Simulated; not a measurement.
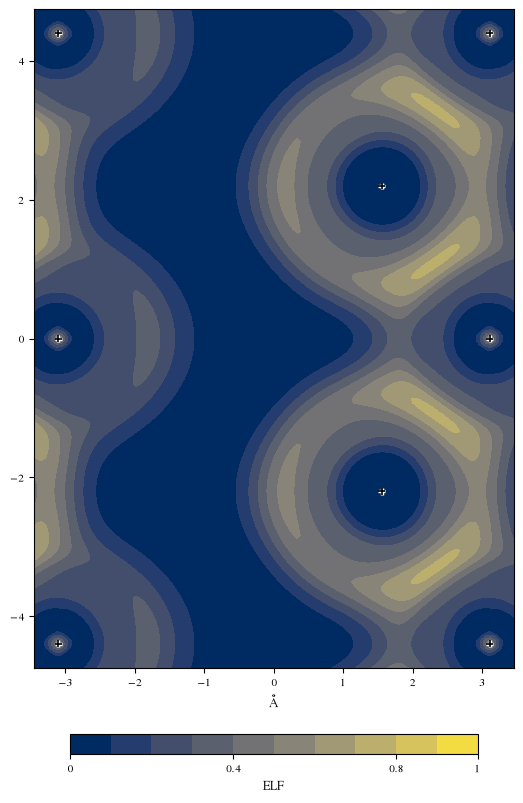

The electron localisation function on a plane through atoms (crosses mark nuclei in the plane).

The calculation used DFT PBE, scalar-relativistic, plane waves, PAW.

Candidates:
A. HfTi7Al8 (cell with a defect), a = 6.96 Å, b = 6.96 Å, c = 6.96 Å, α = 108.29°, β = 110.06°, γ = 110.06°. Computed without spin polarisation.
B. InGaSbAs (interface cell), a = 4.39 Å, b = 4.39 Å, c = 26.31 Å, α = 120.07°, β = 59.93°, γ = 120.00°. 
C. GaSb, a = 6.21 Å, b = 6.21 Å, c = 6.21 Å, α = 90.00°, β = 90.00°, γ = 90.00°. Space group F-43m.

**Which system is this?**

Candidate C: GaSb on the (101) plane of the conventional cell, which holds Ga and Sb. Ga–Sb (2.69 Å): the ELF peaks at about 0.70 between the atoms.

Timing: 3 timed runs behind this needed 9.5 s to 42 min of wall time each, on 1 to 4 threads of AMD EPYC 9R45 (Zen 5) or Intel Xeon at 2.5 GHz (Skylake/Cascade Lake). Shared hosts; development build.
